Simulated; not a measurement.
# Calculations on Cd₁₅Te₁₆Au

### Relaxation

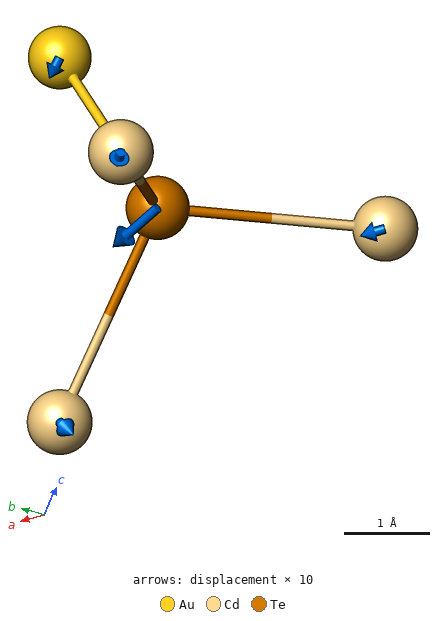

A relaxation of a defect cell of composition Cd₁₅Te₁₆Au (cell charge −1). The starting structure is drawn; blue arrows show the displacements, 10 times their true length.

A ball-and-stick model of the atoms within 4.2 Å of the atom that moves most (axes of the conventional cell (2 times the calculation's cell)), seen from a free direction. Lengths and directions refer to the drawn axes.

Case: Au on a Cd site (a), charge -1, atoms relaxed at the host's cell.

The calculation used DFT LDA, scalar-relativistic, plane waves, PAW. Set-up: plane-wave cutoff 420 eV; k-point mesh 2 × 2 × 2; occupations gaussian; smearing width 0.01 eV; mesh shifted by (0.5, 0.5, 0.5); no spin polarisation; atoms relaxed in a fixed cell; force threshold 0.025 eV/Å; at most 45 steps.

Q: Which element moves most?

A: Tellurium: up to 0.082 Å, against 0.036 Å for cadmium.

Q: Describe the change and its energy.

A: A Te atom moves most: 0.082 Å along [1 0 −1]. By element the largest moves are Te 0.082 Å, Cd 0.036 Å, Au 0.029 Å. The lattice vectors keep their values. Among the contacts that change: Cd–Te 2.822 → 2.756 Å, Au–Te 2.722 → 2.694 Å, Cd–Te 2.744 → 2.757 Å. Among the angles between lasting bonds that change: Au–Te–Cd 108.4° → 111.1°, Cd–Te–Cd 109.7° → 107.6°. After 1 accepted move (2 points after the start) the energy has fallen by 44.2 meV per cell of the calculation. The largest force component goes from 0.4 to 0.008 eV/Å. The line search rejected the trial step at point 1 of the run, counted from 0. The run took 3.9 min on 4 threads of Intel(R) Xeon(R) Processor @ 2.70GHz, on a shared host, peak memory 5.8 GiB.

Limits of the set-up: the cell is charged, on a uniform background, and energies carry no finite-size correction.

### Relaxation

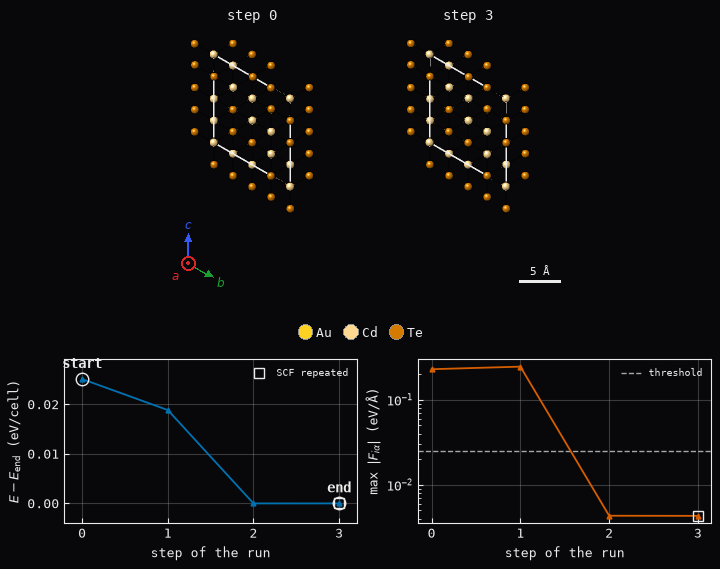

First and last geometry of a relaxation of a defect cell of composition Cd15Te16Au (cell charge −1), with the history of the run. A ball-and-stick model of the cell of the calculation, seen along the a axis.

Case: Au on a Cd site (a), charge -1, atoms relaxed at the host's cell.

Method: DFT PBE, scalar-relativistic, plane waves, PAW. Set-up: plane-wave cutoff 420 eV; k-point mesh 2 × 2 × 2; occupations gaussian; smearing width 0.01 eV; mesh shifted by (0.5, 0.5, 0.5); no spin polarisation; atoms relaxed in a fixed cell; force threshold 0.025 eV/Å; at most 45 steps.

Question: What do the curves and the structures tell?

Answer: It converged. The energy falls by 25.1 meV per cell of the calculation in 2 accepted moves (3 points after the start). Largest force component: 0.23 eV/Å at the start, 0.0043 eV/Å at the end. 1 step only repeated the SCF at the same geometry. A Te atom moves most: 0.048 Å along [−1 −3 −3]. Largest moves by element: Te 0.048 Å, Au 0.041 Å, Cd 0.034 Å. The cell stays as it was. Near-neighbour distances that change, for instance: Cd–Te 2.889 → 2.843 Å, Cd–Te 2.821 → 2.842 Å, Cd–Te 2.864 → 2.843 Å, Au–Te 2.797 → 2.781 Å. Among the angles between lasting bonds that change: Cd–Te–Cd 109.6° → 107.4°, Au–Te–Cd 109.2° → 111.4°.

Limits of the set-up: the cell is charged, on a uniform background, and energies carry no finite-size correction.

### Defect

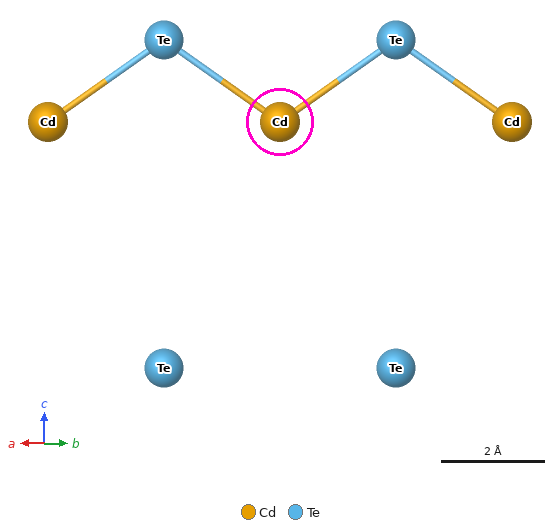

Perfect CdTe. A ball-and-stick model of the atoms within 6.0 Å of one point, in a slice 3.4 Å thick across the line of sight, seen along [110].

The calculation used DFT LDA, scalar-relativistic, plane waves, PAW. Settings: plane-wave cutoff 420 eV; k-point mesh 2 × 2 × 2; occupations gaussian; smearing width 0.01 eV; mesh shifted by (0.5, 0.5, 0.5); no spin polarisation. The cell is small and the k-mesh coarse, so the numbers are rough. A uniform background neutralises the charged cell. The axes drawn are those of the host's conventional cell.

A cadmium atom is replaced by gold at the ringed place, in charge state −1. The supercell has 32 sites, and the atoms are relaxed at the host's cell.

**Predict the relaxed surroundings of the defect.**

In the host the Cd atom has 4 Te at 2.78 Å; the Au atom ends with 4 Te at 2.69 Å. Of the host's atoms, a tellurium atom moves furthest from its site, by 0.08 Å.

The relaxed defect, seen from the same direction:

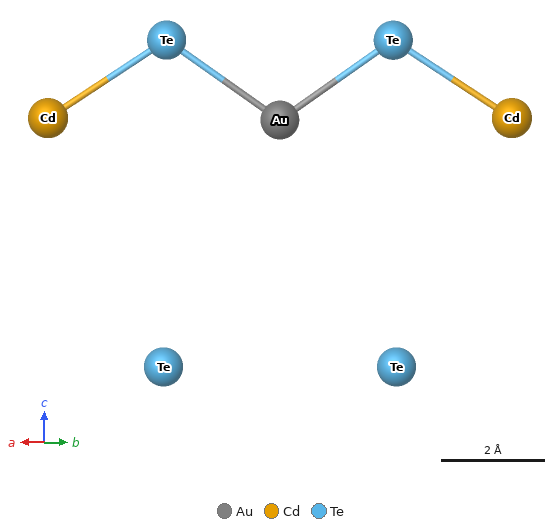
